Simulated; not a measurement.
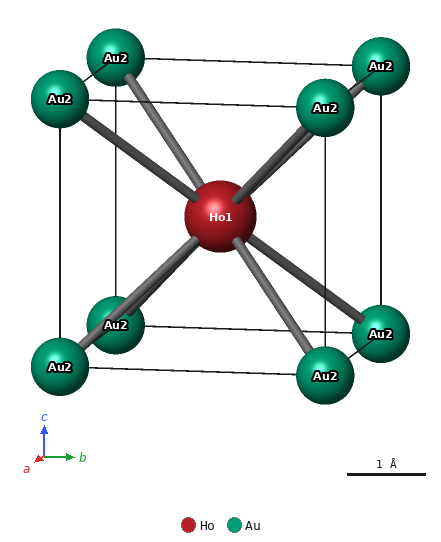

Fig. 1: The structure as given in the input (ball-and-stick view of the cell of the calculation, seen slightly off an axis; atoms are numbered from 1 in the order of the input). Near neighbours in the crystal (not all of them lie inside the picture): Ho has 8 Au at 3.04 Å; Au has 8 Ho at 3.04 Å.

# Run report: HoAu, single-point calculation (part 1 of 2)

The run: single-point calculation of HoAu (Pm-3m, 2 atoms in the cell). Method and program: DFT, r2SCAN, PAW with the program's default frozen-core files, scalar-relativistic.

The structure derives from a Materials Project entry. Its volume is 0.96 times that of the source entry. The run did not end well. It belongs to a series of runs on one base structure; here: volume scaled by 0.96, PAW files. Figures and captions count atoms from 1; the log counts them from 0 in places.

Input
```yaml
crystal:
  lattice:
    - [3.5080913221, 0.0, 0.0]
    - [0.0, 3.5080913221, 0.0]
    - [0.0, 0.0, 3.5080913221]
  atoms:
    - { symbol: Ho, position: [0.5, 0.5, 0.5], spin: 4.0 }
    - { symbol: Au, position: [0.0, 0.0, 0.0] }
magnetization:
  spin_polarized: true
kpoints:
  mp_grid: { grid: [9, 9, 9] }
scf:
  occupations: { method: fermi_dirac, width: 0.05 }
hamiltonian:
  xc: r2scan
  pseudopotentials: { kind: paw }
output:
  forces: true
  stress: true
  eigenvalues: true
  efg: { contact_densities: true }
```

Run on 1 thread of an x86-64 CPU, shared host.

Launch command:
```bash
dft run input.yaml --threads 1 --pin off --max-ram 3072MiB --backend cpu --events-out ev --progress --plain --runs-dir out
```

Output
```
Ho, Au: output.efg is read without spin–orbit coupling, which moves field gradients at and beside such atoms by some per cent and up to a factor of two; PAW files take it under magnetization.noncollinear and magnetization.spin_orbit
Engine: dft, x86_64-unknown-linux-gnu
Pseudopotentials: kind: paw
Pseudopotential: Ho, paw, valence charge 21, recommended cutoff 500 eV (meta_gga), Ho.paw
Pseudopotential: Au, paw, valence charge 19, recommended cutoff 500 eV (meta_gga), Au.paw
Functional definition: r2SCAN
  parameter k0 = 0.174
  parameter k1 = 0.065
  parameter a1 = 4.9479
  exchange = r2scan_x(k0 = k0, k1 = k1, a1 = a1)
  correlation = r2scan_c
Crystal: 2 atoms, lattice volume = 43.173 Å³
Basis set: ecut = 500 eV, 1045 PW (Γ), exchange–correlation on 108×108×108 points (64 copies of the dense FFT grid, shifted against one another)
Bands: 27, of which v1, the nominal top of the filled ones, is band 20 counted from 1 (19 counted from 0)
Symmetry: 48 space group operations
Space group: Pm-3m (ITA 221), of the structure as read, at distance tolerance 3.5e-5 Å
Magnetic group: BNS 221.92 (UNI 1594), of the structure as read, at distance tolerance 3.5e-5 Å
k-points: 35 of 729
Non-local potential: Ho, projectors of the file, l = 0: 3, l = 1: 2, l = 2: 2, l = 3: 3
Non-local potential: Au, projectors of the file, l = 0: 3, l = 1: 2, l = 2: 2, l = 3: 1
PAW form: soft (Blöchl's): semilocal exchange-correlation on the pseudo side does not see the compensation charge
PAW frozen core: Ho, regenerated for the run's functional (the file was generated under x = pbe(κ = 0.804, μ = 0.2195149727645171), c = pbe(β = 0.06672455060314922))
PAW frozen core: Au, regenerated for the run's functional (the file was generated under x = pbe(κ = 0.804, μ = 0.2195149727645171), c = pbe(β = 0.06672455060314922))
PAW one-centre angular grid: Ho, 2702 points (default); XC on 160 Gauss nodes
PAW one-centre angular grid: Au, 590 points (default); XC on 160 Gauss nodes
Initial density: superposition of atomic densities (chi_scale 0.1, normalization cell, long waves kept (reshape's long-wave potential 0.00 eV rms))
Starting moments: Σ|m| = 4 μB on 1 of 2 sites
Initial wavefunctions: pseudopotential atomic-orbital guess
Functional: x = r2scan, c = r2scan; τ floored in thin density (d = 2e-4 eV/Å³)
```

Time and hardware: the run behind this (2 atoms in its input) was stopped at its time limit after 4.1 min of wall time on one thread (processor not recorded). The program was a development build.
